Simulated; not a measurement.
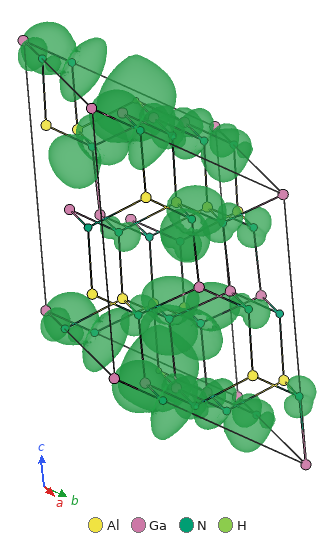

*Al8Ga8HN16 (cell with a defect). Isosurfaces of the spin density at +0.005 (green) and −0.005 e/Å³ (red), seen slightly off an axis. Sticks mark near contacts.*

Spin-polarised.

Computed with DFT PBE, scalar-relativistic, plane waves, PAW.

In a PAW calculation such maps are meaningful between the atoms, not at the nuclei.

Question: Which atoms carry the moments, and with what signs?

Answer: The spin density sits on H: +0.4 μB in one cell of 33 atoms, with smaller moments on other sites: N (up to +0.07 μB): with much of the spin spread outside that site. The cell of the calculation (33 atoms) carries 1.0 μB of net spin moment. Only one sign reaches the isovalue.

Time and hardware: the PBE relaxation behind this (33 atoms in its input) took 1.8 min (wall time) on 4 threads of Intel Xeon at 2.7 GHz, with a peak memory of 1.4 GiB. The host was shared, so the time is rough. The program was a development build.
